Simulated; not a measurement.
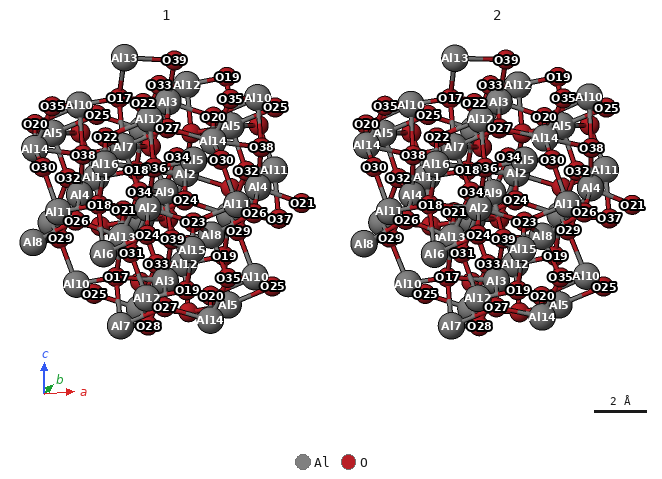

Two geometries of a defect cell of composition Al16O23 (cell charge +2), drawn at one scale. One is the start of a relaxation, the other its converged end. The picture is a ball-and-stick view of the atoms within 5.8 Å of the atom that moves most (axes of the cell of the calculation (origin shifted)), seen slightly off an axis.

Method: DFT PBEsol, scalar-relativistic, plane waves, PAW. (plane-wave cutoff 420 eV; k-point mesh 2 × 2 × 2; occupations gaussian; smearing width 0.02 eV; mesh shifted by (0.5, 0.5, 0.5); collinear spin; atoms relaxed in a fixed cell; force threshold 0.03 eV/Å; at most 40 steps)

**Which of the two is the end point?**

Structure 2 is the relaxed one. After 3 geometry steps the energy has fallen by 0.741 eV per cell of the calculation. The largest force component goes from 2.2 to 0.019 eV/Å. Al9 moves most: 0.16 Å roughly along [−3 1 −1]. Largest moves by element: Al 0.16 Å, O 0.08 Å. The cell doesn't change. Near-neighbour distances that change, for instance: Al9–O21 1.897 → 1.795 Å, Al14–O35 1.885 → 1.795 Å, Al4–O21 1.815 → 1.760 Å, Al10–O38 2.002 → 2.046 Å. Among the angles between lasting bonds that change: Al4–O38–Al14 100.4° → 108.7°, Al8–O39–Al9 100.6° → 108.7°, O21–Al9–O28 94.3° → 101.5°. The program noted that the starting moments weren't kept. Cost: 16 s on 8 threads of INTEL(R) XEON(R) PLATINUM 8581C CPU @ 2.30GHz (Emerald Rapids), on a shared host, peak memory 1.8 GiB.

Limits of the set-up: the periodic images lie only 7.0 Å apart, so the values are limited by the cell's size; the cell is charged, on a uniform background, and energies carry no finite-size correction.
